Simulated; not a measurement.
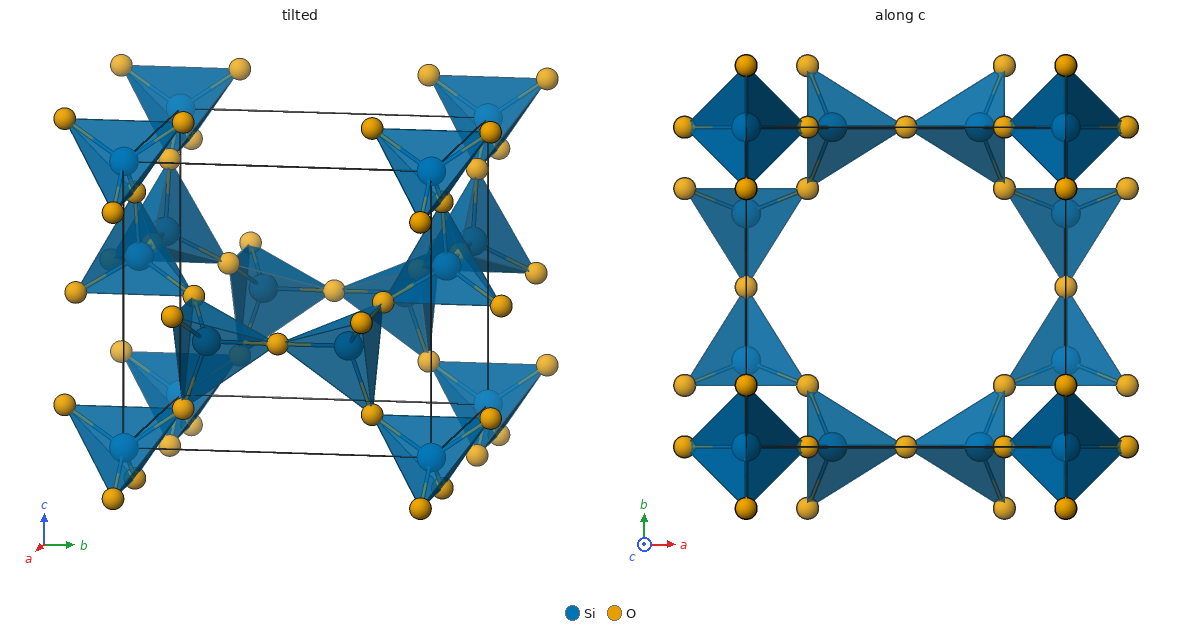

The figure gives a polyhedral picture of the atoms, viewed slightly off an axis and along the c axis. Thin lines show the conventional unit cell, with boundary atoms drawn in all their periodic places. Some atoms of the next cells are drawn as well.

SiO2, space group P-4m2 (No. 115), a = 6.96 Å, b = 6.96 Å, c = 6.47 Å, α = 90.00°, β = 90.00°, γ = 90.00°.

Run with DFT, PBE, plane waves, PAW and these settings: E_cut = 420 eV, the zone sampled with 4×4×4 points, Fermi-Dirac smearing of 0.02 eV, no spin polarisation.

### Is it conducting or gapped at this level?

An insulator at this level, with a gap of 5.52 eV, indirect; the smallest direct gap is 5.57 eV.

It goes back to a structure listed in the Materials Project. Relaxation method: unnamed code, DFT, PBE, plane waves, PAW.

Run time: the PBE relaxation behind this (15 atoms in its input) took 14 s on one NVIDIA H100 GPU, with 2 threads of AMD EPYC 7R13 (Zen 3). The host was shared, and the program was a development build.
